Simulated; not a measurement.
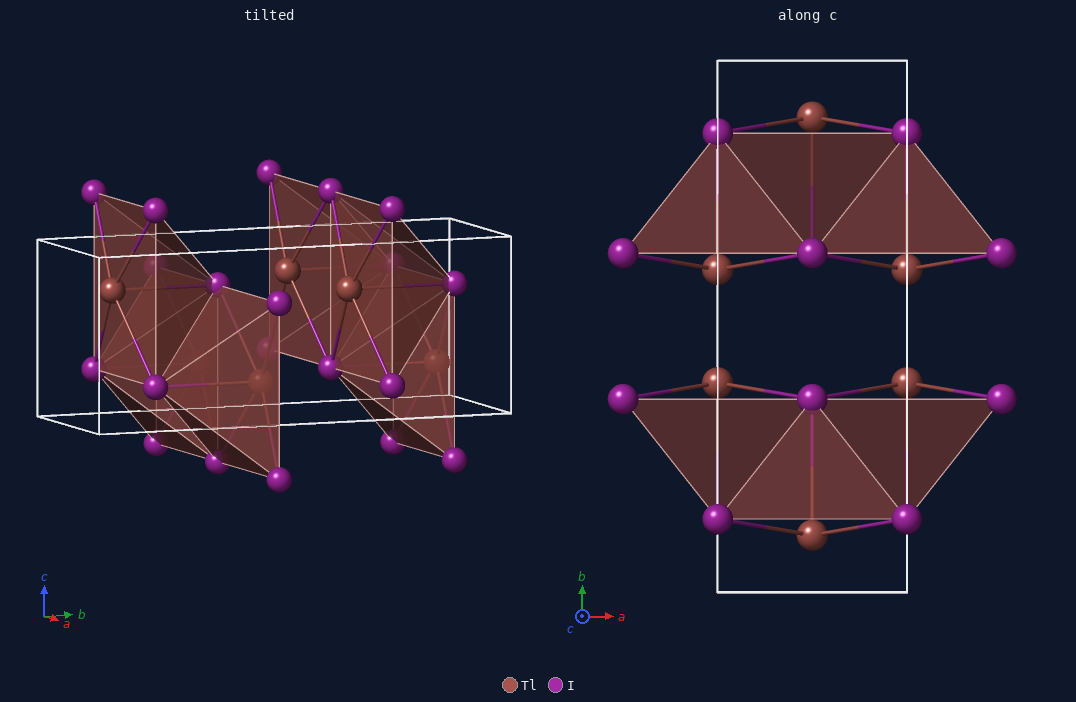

Polyhedral representation of a periodic structure, projected slightly off an axis and along the c axis. The frame is the conventional unit cell; atoms at its boundary are shown with their periodic copies. A few atoms beyond the faces are included.

TlI, space group Cmcm (No. 63), a = 4.645 Å, b = 13.041 Å, c = 5.202 Å, α = 90.00°, β = 90.00°, γ = 90.00°. Starting structure: a structure based on an entry of the Crystallography Open Database. The cell was then strained or its atoms displaced on purpose. The program was used for an electronic-structure calculation on it.

This one geometry was computed with an electronic-structure code (DFT, plane waves, PAW) at three levels of theory: HSE06, PBE and r2SCAN.

Q: How does the band gap change with the level of theory?

A: PBE: a gap of 2.06 eV, indirect, though the smallest direct gap is only 3 meV larger; r2SCAN: a gap of 2.49 eV, indirect, though the smallest direct gap is only 4 meV larger; HSE06: a gap of 2.69 eV, indirect, though the smallest direct gap is only 4 meV larger.

Q: Collect the results in a table.

A:
| level | cutoff (eV) | k-mesh of the run's cell | gap (eV) | pressure (GPa) |
| --- | --- | --- | --- | --- |
| HSE06 | 420 | 4×4×4 | 2.69 | 0.6 |
| PBE | 420 | 6×6×6 | 2.06 | 0.9 |
| r2SCAN | 500 | 6×6×6 | 2.49 | 0.3 |

Gaps are taken on the k-mesh, the band path or extra points of each run.

Wall times with 4 atoms in the input: PBE single point, 6.1 s; r2SCAN single point, 12 s; HSE06 single point, 2.6 min. They ran on 4 threads of Arm Neoverse V1. Launch command: `dft run input.yaml --threads 4 --pin off --max-ram 4608MiB --backend cpu --events-out ev --progress --plain --runs-dir out`. Each time covers all that its run computed. The hosts were shared, and the program was a development build.
